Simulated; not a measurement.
C₆H: geometry relaxation (part 2 of 3)

Continued. System: C₆H (slab, 7 atoms in the cell). Method: DFT PBE+D3(BJ), scalar-relativistic, plane waves, PAW, spin-polarised; cutoff 420 eV, 12×12×1 k-mesh, Gaussian smearing of 0.05 eV, collinear spins. The structure derives from an entry of the Crystallography Open Database. The input holds or restrains some coordinates. It belongs to a series of runs on one base structure; here: H put at a top C site.

Geometry of the input (Å; fractional positions):
```
2.4650  0.0000  0.0000
-1.2325  2.1348  0.0000
0.0000  0.0000  25.6987
C  0.6667  0.3333  0.3308
C  0.3333  0.6667  0.3308
C  0.3333  0.6667  0.4611
C  0.0000  0.0000  0.4611
C  0.0000  0.0000  0.5914
C  0.6667  0.3333  0.5914
H  0.6667  0.3333  0.6334
```

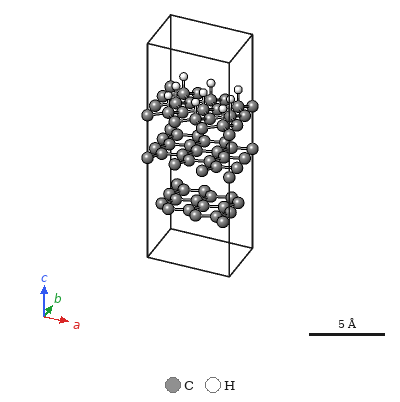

Figure 1. The geometry at step 5 of the log (ball-and-stick view of the 3 × 3 repeat of the cell, with the vacuum cut short, seen slightly off an axis).

What the program printed, continued
```
SCF iter   1: F=—  HF=-1520.237725 eV  |F-HF|=—  |Δ(HF+E_count)|=         —  Δρ=7.66e-3 (↑7.47e-3 ↓7.66e-3)  dr2=3.83e-1  dr2_m=1.37e-3  M=0.034 μB ∫|m|=0.047 μB  β_m=0.66  ethr=1.54e-3  p=0.039 e·Å  D=5.24e-2 V/Å  ΔV_dip=-1.35 eV  dr2_dipole=6.23e-2  V_vac-E_F(+/−)=3.11/4.46 eV  ⟨swp⟩=1.0  Hψ=4096  notcnv=0  defer=35
efield: sawtooth ramp at fractional position 0.9621 (handed on by an earlier solve), width 0.0400; the density the first Hamiltonian is built on has a dipole p = 0.039 e·Å; the dipole correction subtracts the counter field D = 5.24e-2 V/Å, which shifts the + side's vacuum level by -1.35 eV against the − side's; the planar-averaged density in the ramp window peaks in size at 2.3e-6 e/Å³
preconditioner: auto → none  [insulator: Δε(μ)=0.074 eV  Ē_g=15.197 eV  σ=0.050 eV  W_gap=0.61  n_scr=16 (ndim 8)  ℏωp=16.0 eV  f_vac=0.577  D(μ)=0.82/eV (n_scr^D=8)  ε∞_Penn≈2.1]
SCF iter   2: F=—  HF=-1520.447861 eV  |F-HF|=—  |Δ(HF+E_count)|=   2.10e-1  Δρ=9.34e-3 (↑8.57e-3 ↓9.34e-3)  dr2=9.09e0  dr2_m=9.57e-4  M=0.073 μB ∫|m|=0.075 μB  β_m=0.09  ethr=1.53e-3  p=-0.052 e·Å  D=-7.01e-2 V/Å  ΔV_dip=1.80 eV  dr2_dipole=4.46e0  V_vac-E_F(+/−)=4.12/2.32 eV  ⟨swp⟩=3.5  Hψ=1946  notcnv=0  defer=76  recentre
preconditioner: auto → LDOS  [metal: Δε(μ)=0.025 eV  Ē_g=15.408 eV  σ=0.050 eV  W_gap=0.27  n_scr=16 (ndim 8)  ℏωp=16.0 eV  f_vac=0.575  D(μ)=1.89/eV (n_scr^D=12)]
spin=Collinear: LDOS preconditioning applied to the charge; magnetization (m = ρ↑ − ρ↓) channel mixes plain (no charge-response kernel on spin).
density mixer auto → msr1: a metal under ldos (density of states about μ 0.72 of a free-electron gas's, 16 screened modes)
SCF iter   3: F=—  HF=-1520.203823 eV  |F-HF|=—  |Δ(HF+E_count)|=   2.44e-1  Δρ=6.53e-3 (↑6.36e-3 ↓6.53e-3)  dr2=2.19e-1  dr2_m=1.22e-3  M=0.028 μB ∫|m|=0.041 μB  β_m=0.10  ethr=1.53e-3  p=0.033 e·Å  D=4.37e-2 V/Å  ΔV_dip=-1.12 eV  dr2_dipole=2.39e-2  V_vac-E_F(+/−)=3.17/4.29 eV  ⟨swp⟩=2.7  Hψ=1487  notcnv=0  defer=63
SCF iter   4: F=—  HF=-1520.181480 eV  |F-HF|=—  |Δ(HF+E_count)|=   2.23e-2  Δρ=5.15e-3 (↑5.09e-3 ↓5.15e-3)  dr2=1.13e-1  dr2_m=8.26e-4  M=0.029 μB ∫|m|=0.040 μB  β_m=0.38  ethr=8.76e-4  p=0.024 e·Å  D=3.16e-2 V/Å  ΔV_dip=-0.81 eV  dr2_dipole=4.93e-3  V_vac-E_F(+/−)=3.28/4.09 eV  ⟨swp⟩=1.7  Hψ=1119  notcnv=0  defer=77
SCF iter   5: F=—  HF=-1520.160297 eV  |F-HF|=—  |Δ(HF+E_count)|=   2.12e-2  Δρ=1.94e-3 (↑1.91e-3 ↓1.94e-3)  dr2=5.30e-2  dr2_m=7.37e-5  M=0.027 μB ∫|m|=0.032 μB  β_m=0.37  ethr=4.50e-4  p=0.018 e·Å  D=2.35e-2 V/Å  ΔV_dip=-0.60 eV  dr2_dipole=1.65e-2  V_vac-E_F(+/−)=3.27/3.88 eV  ⟨swp⟩=2.4  Hψ=1142  notcnv=0  defer=81
SCF iter   6: F=—  HF=-1520.157042 eV  |F-HF|=—  |Δ(HF+E_count)|=   3.25e-3  Δρ=8.74e-4 (↑8.01e-4 ↓8.74e-4)  dr2=2.75e-2  dr2_m=2.99e-5  M=0.022 μB ∫|m|=0.027 μB  β_m=0.42  ethr=2.12e-4  p=0.020 e·Å  D=2.73e-2 V/Å  ΔV_dip=-0.70 eV  dr2_dipole=7.77e-3  V_vac-E_F(+/−)=3.27/3.97 eV  ⟨swp⟩=1.6  Hψ=835  notcnv=0  defer=84
SCF iter   7: F=—  HF=-1520.155395 eV  |F-HF|=—  |Δ(HF+E_count)|=   1.65e-3  Δρ=6.84e-4 (↑6.07e-4 ↓6.84e-4)  dr2=1.28e-2  dr2_m=2.65e-5  M=0.014 μB ∫|m|=0.018 μB  β_m=0.71  ethr=1.10e-4  p=0.024 e·Å  D=3.27e-2 V/Å  ΔV_dip=-0.84 eV  dr2_dipole=7.02e-4  V_vac-E_F(+/−)=3.25/4.09 eV  ⟨swp⟩=1.6  Hψ=778  notcnv=0  defer=84
SCF iter   8: F=—  HF=-1520.153995 eV  |F-HF|=—  |Δ(HF+E_count)|=   1.40e-3  Δρ=4.82e-4 (↑3.93e-4 ↓4.82e-4)  dr2=5.08e-3  dr2_m=1.21e-5  M=0.010 μB ∫|m|=0.012 μB  β_m=0.66  ethr=5.14e-5  p=0.026 e·Å  D=3.51e-2 V/Å  ΔV_dip=-0.90 eV  dr2_dipole=3.43e-4  V_vac-E_F(+/−)=3.28/4.18 eV  ⟨swp⟩=1.6  Hψ=1113  notcnv=0  defer=88
SCF iter   9: F=—  HF=-1520.153636 eV  |F-HF|=—  |Δ(HF+E_count)|=   3.59e-4  Δρ=4.63e-4 (↑4.15e-4 ↓4.63e-4)  dr2=3.37e-3  dr2_m=5.54e-6  M=0.004 μB ∫|m|=0.006 μB  β_m=0.83  ethr=2.03e-5  p=0.028 e·Å  D=3.71e-2 V/Å  ΔV_dip=-0.95 eV  dr2_dipole=1.64e-3  V_vac-E_F(+/−)=3.31/4.26 eV  ⟨swp⟩=1.6  Hψ=768  notcnv=0  defer=89
SCF iter  10: F=—  HF=-1520.153500 eV  |F-HF|=—  |Δ(HF+E_count)|=   1.35e-4  Δρ=2.94e-4 (↑2.75e-4 ↓2.94e-4)  dr2=4.60e-3  dr2_m=1.21e-6  M=0.002 μB ∫|m|=0.004 μB  β_m=0.91  ethr=1.35e-5  p=0.027 e·Å  D=3.63e-2 V/Å  ΔV_dip=-0.93 eV  dr2_dipole=2.66e-3  V_vac-E_F(+/−)=3.34/4.27 eV  ⟨swp⟩=1.5  Hψ=760  notcnv=0  defer=89
SCF iter  11: F=—  HF=-1520.153402 eV  |F-HF|=—  |Δ(HF+E_count)|=   9.89e-5  Δρ=2.90e-4 (↑2.78e-4 ↓2.90e-4)  dr2=1.15e-3  dr2_m=2.80e-7  M=0.002 μB ∫|m|=0.003 μB  β_m=0.67  ethr=1.35e-5  p=0.024 e·Å  D=3.26e-2 V/Å  ΔV_dip=-0.84 eV  dr2_dipole=2.54e-4  V_vac-E_F(+/−)=3.39/4.23 eV  ⟨swp⟩=1.6  Hψ=776  notcnv=0  defer=89
SCF iter  12: F=—  HF=-1520.153292 eV  |F-HF|=—  |Δ(HF+E_count)|=   1.09e-4  Δρ=1.06e-4 (↑1.06e-4 ↓1.05e-4)  dr2=5.16e-4  dr2_m=6.00e-8  M=0.002 μB ∫|m|=0.002 μB  β_m=0.72  ethr=4.61e-6  p=0.024 e·Å  D=3.23e-2 V/Å  ΔV_dip=-0.83 eV  dr2_dipole=1.71e-4  V_vac-E_F(+/−)=3.41/4.24 eV  ⟨swp⟩=2.0  Hψ=903  notcnv=0  defer=90
iter 13 did not close the SCF: its close was put off for a magnetic moment that had not settled (scf_convergence_deferred on its scf_iter line)
SCF iter  13: F=-1520.153239 eV  HF=-1520.153260 eV  |F-HF|=2.02e-5  |Δ(HF+E_count)|=   3.26e-5  Δρ=4.02e-5 (↑3.65e-5 ↓4.02e-5)  dr2=1.80e-5  dr2_m=3.45e-8  M=0.001 μB ∫|m|=0.001 μB  β_m=0.70  ethr=4.00e-7  p=0.024 e·Å  D=3.25e-2 V/Å  ΔV_dip=-0.83 eV  dr2_dipole=7.09e-6  V_vac-E_F(+/−)=3.41/4.24 eV  ⟨swp⟩=19.7  Hψ=7460  notcnv=0
SCF iter  14: F=-1520.153258 eV  HF=-1520.153258 eV  |F-HF|=3.15e-7  |Δ(HF+E_count)|=   1.47e-6  Δρ=1.37e-5 (↑1.21e-5 ↓1.37e-5)  dr2=1.28e-6  dr2_m=1.87e-8  M=0.001 μB ∫|m|=0.001 μB  ethr=7.21e-8  p=0.024 e·Å  D=3.22e-2 V/Å  ΔV_dip=-0.83 eV  dr2_dipole=3.98e-7  V_vac-E_F(+/−)=3.42/4.25 eV  ⟨swp⟩=13.1  Hψ=6034  notcnv=0
the starting moments were not kept: the SCF closed with an absolute magnetisation of 1.0e-3 μB, where they sum to 1 μB in size (1 site). That is at most 0.1 of that sum. Measured as dr2_m measures the in/out step, that magnetisation stands 1.3e-7 eV from none, at or under the dr2_threshold of 1.0e-4 eV: it is no larger than a step whose dr2_m would equal this threshold.
SCF 2 converged in 14 iterations: F = -1520.153258 eV  dr2 = 1.28e-6
  greatest PAW one-centre occupation: 0.675 electrons in one spin orbital (limit 2), on the C atom at site 5 (counted from 0), in its partial waves of l = 0
relax step   2: F+E_penalty+E_count = -1520.15325777 eV  Δ(F+E_penalty+E_count) = -3.394e-1 eV  max|allowed force component| = 2.100e0 eV/Å  Δτ_max = 0.1203 Å  (14 SCF iters, dr2 threshold 1.00e-4 eV, accepted)
[... from here on the SCF iterations and repeated set-up lines of each step are left out, up to the last step ...]
SCF 3 converged in 18 iterations: F = -1520.315685 eV  dr2 = 1.23e-7
relax step   3: F+E_penalty+E_count = -1520.31568519 eV  Δ(F+E_penalty+E_count) = -1.624e-1 eV  max|allowed force component| = 1.310e0 eV/Å  Δτ_max = 0.1926 Å  (18 SCF iters, dr2 threshold 1.00e-4 eV, accepted)
SCF 4 converged in 12 iterations: F = -1520.379547 eV  dr2 = 5.80e-7
relax step   4: F+E_penalty+E_count = -1520.37954660 eV  Δ(F+E_penalty+E_count) = -6.386e-2 eV  max|allowed force component| = 3.127e-1 eV/Å  Δτ_max = 0.0743 Å  (12 SCF iters, dr2 threshold 1.00e-4 eV, accepted)
SCF 5 converged in 15 iterations: F = -1520.378589 eV  dr2 = 1.52e-10
relax step   5: F+E_penalty+E_count = -1520.37858923 eV  Δ(F+E_penalty+E_count) = +9.574e-4 eV  max|allowed force component| = 8.964e-2 eV/Å  Δτ_max = 0.1239 Å  (15 SCF iters, dr2 threshold 6.11e-6 eV, rejected (line search))
SCF 6 converged in 22 iterations: F = -1520.382346 eV  dr2 = 1.61e-9
relax step   6: F+E_penalty+E_count = -1520.38234554 eV  Δ(F+E_penalty+E_count) = -2.799e-3 eV  max|allowed force component| = 3.987e-2 eV/Å  Δτ_max = 0.0300 Å  (22 SCF iters, accepted)
SCF iter   1: F=—  HF=-1520.382420 eV  |F-HF|=—  |Δ(HF+E_count)|=         —  Δρ=5.43e-4 (↑4.75e-4 ↓5.43e-4)  dr2=1.12e-3  dr2_m=7.91e-5  M=-0.000 μB ∫|m|=0.003 μB  β_m=0.30  ethr=5.60e-5  p=0.012 e·Å  D=1.55e-2 V/Å  ΔV_dip=-0.40 eV  dr2_dipole=3.38e-5  V_vac-E_F(+/−)=3.87/4.27 eV  ⟨swp⟩=2.0  Hψ=2040  notcnv=0  defer=82
efield: sawtooth ramp at fractional position 0.9621 (handed on by an earlier solve), width 0.0400; the density the first Hamiltonian is built on has a dipole p = 0.012 e·Å; the dipole correction subtracts the counter field D = 1.55e-2 V/Å, which shifts the + side's vacuum level by -0.40 eV against the − side's; the planar-averaged density in the ramp window peaks in size at 2.8e-6 e/Å³
preconditioner: auto → LDOS  [metal: Δε(μ)=0.045 eV  Ē_g=15.223 eV  σ=0.050 eV  W_gap=0.43  n_scr=16 (ndim 8)  ℏωp=16.0 eV  f_vac=0.572  D(μ)=0.85/eV (n_scr^D=8)]
spin=Collinear: LDOS preconditioning applied to the charge; magnetization (m = ρ↑ − ρ↓) channel mixes plain (no charge-response kernel on spin).
SCF iter   2: F=—  HF=-1520.382337 eV  |F-HF|=—  |Δ(HF+E_count)|=   8.31e-5  Δρ=3.62e-4 (↑3.04e-4 ↓3.62e-4)  dr2=3.15e-4  dr2_m=4.44e-5  M=-0.000 μB ∫|m|=0.002 μB  β_m=0.47  ethr=4.48e-6  p=0.012 e·Å  D=1.56e-2 V/Å  ΔV_dip=-0.40 eV  dr2_dipole=1.09e-5  V_vac-E_F(+/−)=3.87/4.27 eV  ⟨swp⟩=1.5  Hψ=1156  notcnv=0  defer=82
density mixer auto → msr1: a metal under ldos (density of states about μ 0.75 of a free-electron gas's, 16 screened modes)
SCF iter   3: F=—  HF=-1520.382386 eV  |F-HF|=—  |Δ(HF+E_count)|=   4.97e-5  Δρ=1.19e-4 (↑8.84e-5 ↓1.19e-4)  dr2=2.20e-5  dr2_m=6.98e-6  M=-0.000 μB ∫|m|=0.001 μB  β_m=0.57  ethr=1.26e-6  p=0.012 e·Å  D=1.55e-2 V/Å  ΔV_dip=-0.40 eV  dr2_dipole=3.30e-6  V_vac-E_F(+/−)=3.87/4.27 eV  ⟨swp⟩=2.0  Hψ=1018  notcnv=0  defer=82
SCF iter   4: F=—  HF=-1520.382406 eV  |F-HF|=—  |Δ(HF+E_count)|=   1.93e-5  Δρ=3.12e-5 (↑2.56e-5 ↓3.12e-5)  dr2=2.91e-6  dr2_m=5.67e-7  M=-0.000 μB ∫|m|=0.000 μB  β_m=0.64  ethr=8.79e-8  p=0.012 e·Å  D=1.54e-2 V/Å  ΔV_dip=-0.40 eV  dr2_dipole=5.14e-7  V_vac-E_F(+/−)=3.87/4.27 eV  ⟨swp⟩=2.0  Hψ=1158  notcnv=0  defer=82
SCF iter   5: F=—  HF=-1520.382408 eV  |F-HF|=—  |Δ(HF+E_count)|=   2.94e-6  Δρ=1.17e-5 (↑1.13e-5 ↓1.17e-5)  dr2=6.49e-7  dr2_m=3.44e-8  M=0.000 μB ∫|m|=0.000 μB  β_m=0.57  ethr=1.16e-8  p=0.012 e·Å  D=1.54e-2 V/Å  ΔV_dip=-0.40 eV  dr2_dipole=6.13e-8  V_vac-E_F(+/−)=3.87/4.27 eV  ⟨swp⟩=2.0  Hψ=1069  notcnv=0  defer=82
iter 6 did not close the SCF: its close was put off for a magnetic moment that had not settled (scf_convergence_deferred on its scf_iter line)
SCF iter   6: F=-1520.382409 eV  HF=-1520.382409 eV  |F-HF|=2.14e-7  |Δ(HF+E_count)|=   3.84e-7  Δρ=4.45e-6 (↑4.42e-6 ↓4.45e-6)  dr2=5.45e-8  dr2_m=9.77e-9  M=0.000 μB ∫|m|=0.000 μB  β_m=0.59  ethr=4.00e-10  p=0.012 e·Å  D=1.54e-2 V/Å  ΔV_dip=-0.40 eV  dr2_dipole=4.20e-9  V_vac-E_F(+/−)=3.87/4.27 eV  ⟨swp⟩=13.9  Hψ=6156  notcnv=0
iter 7 did not close the SCF: its close was put off for a magnetic moment that had not settled (scf_convergence_deferred on its scf_iter line)
SCF iter   7: F=-1520.382409 eV  HF=-1520.382409 eV  |F-HF|=2.74e-8  |Δ(HF+E_count)|=   2.24e-7  Δρ=1.20e-6 (↑1.20e-6 ↓1.05e-6)  dr2=2.66e-9  dr2_m=1.14e-9  M=0.000 μB ∫|m|=0.000 μB  β_m=0.65  ethr=2.18e-10  p=0.012 e·Å  D=1.54e-2 V/Å  ΔV_dip=-0.40 eV  dr2_dipole=6.92e-10  V_vac-E_F(+/−)=3.87/4.27 eV  ⟨swp⟩=10.0  Hψ=5267  notcnv=0
iter 8 did not close the SCF: its close was put off for a magnetic moment that had not settled (scf_convergence_deferred on its scf_iter line)
SCF iter   8: F=-1520.382409 eV  HF=-1520.382409 eV  |F-HF|=1.23e-9  |Δ(HF+E_count)|=   2.89e-8  Δρ=3.58e-7 (↑3.58e-7 ↓3.50e-7)  dr2=2.12e-10  dr2_m=1.18e-10  M=0.000 μB ∫|m|=0.000 μB  β_m=0.72  ethr=1.06e-11  p=0.012 e·Å  D=1.54e-2 V/Å  ΔV_dip=-0.40 eV  dr2_dipole=3.88e-11  V_vac-E_F(+/−)=3.87/4.27 eV  ⟨swp⟩=8.7  Hψ=4696  notcnv=0
SCF iter   9: F=-1520.382409 eV  HF=-1520.382409 eV  |F-HF|=2.49e-10  |Δ(HF+E_count)|=   1.14e-9  Δρ=1.24e-7 (↑1.24e-7 ↓1.09e-7)  dr2=7.30e-11  dr2_m=4.90e-12  M=0.000 μB ∫|m|=0.000 μB  ethr=1.00e-12  p=0.012 e·Å  D=1.54e-2 V/Å  ΔV_dip=-0.40 eV  dr2_dipole=4.86e-12  V_vac-E_F(+/−)=3.87/4.27 eV  ⟨swp⟩=6.0  Hψ=4093  notcnv=0
the starting moments were not kept: the SCF closed with an absolute magnetisation of 1.4e-6 μB, where they sum to 1 μB in size (1 site). That is at most 0.1 of that sum. Measured as dr2_m measures the in/out step, that magnetisation stands 5.6e-13 eV from none, at or under the dr2_threshold of 1.0e-7 eV: it is no larger than a step whose dr2_m would equal this threshold.
SCF 7 converged in 9 iterations: F = -1520.382409 eV  dr2 = 7.30e-11
relax step   7: F+E_penalty+E_count = -1520.38240912 eV  Δ(F+E_penalty+E_count) = -6.358e-5 eV  max|allowed force component| = 7.225e-3 eV/Å  Δτ_max = 0.0072 Å  (9 SCF iters, accepted)
```

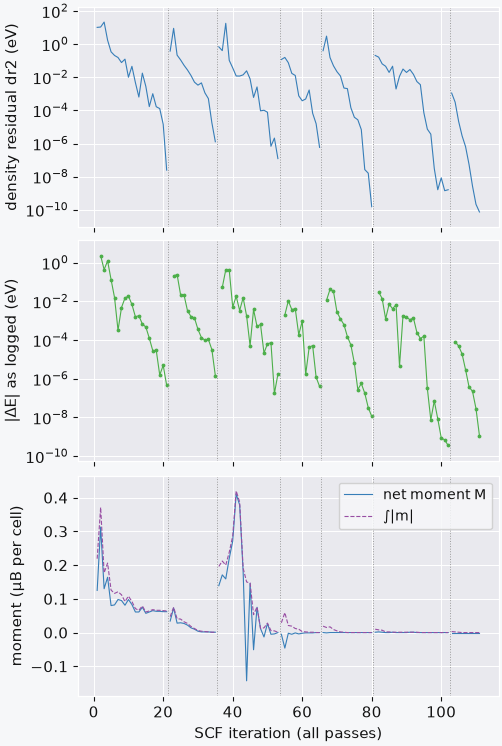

Figure 2. Convergence of the self-consistent field: density residual dr2, size of the energy change and magnetic moment against the SCF iteration. The dotted lines part the SCF passes of the relaxation: geometry steps, rejected trials and re-solves on a re-selected basis. The 7 passes take 9 to 22 iterations each, 111 in all. The net moment goes from 0.1 to 0.0 μB per cell, and ∫|m| falls to zero.

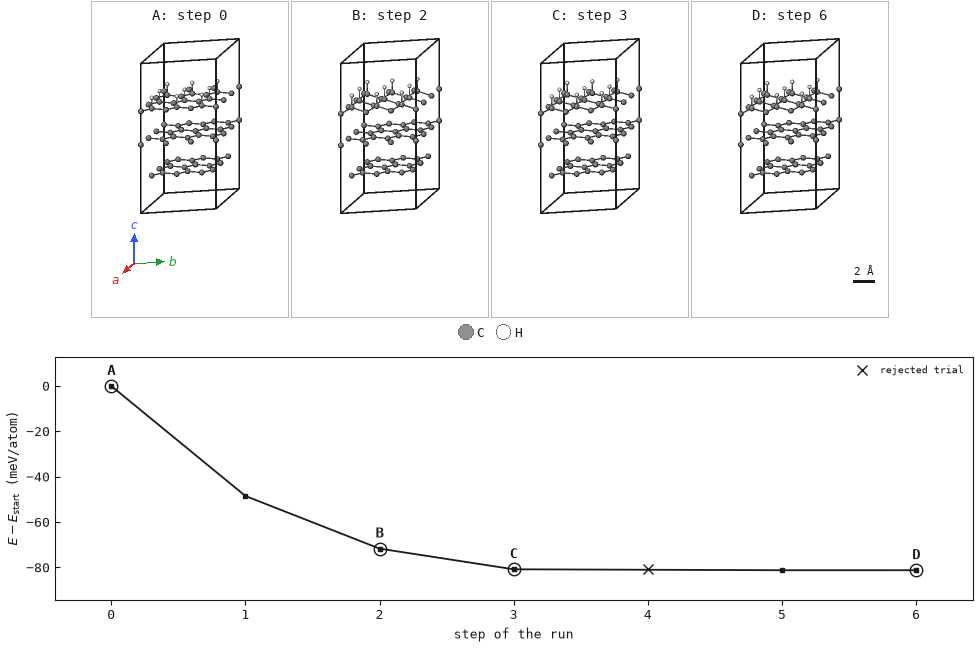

Figure 3. Frames of the restrained relaxation (ball-and-stick view of the 3 × 3 repeat of the cell, with the vacuum cut short, seen slightly off an axis) above the curves, on which the letters mark them (the first geometry is step 0 here and step 1 in the log).

The PBE+D3(BJ) relaxation behind this (7 atoms in its input) took 4.5 min on one thread of Arm Neoverse N1, with a peak memory of 0.41 GiB. Command: `dft run input.yaml --threads 1 --pin off --max-ram 2560MiB --backend cpu --events-out ev --progress --plain --runs-dir out`. The host was shared with other jobs. The program was a development build.
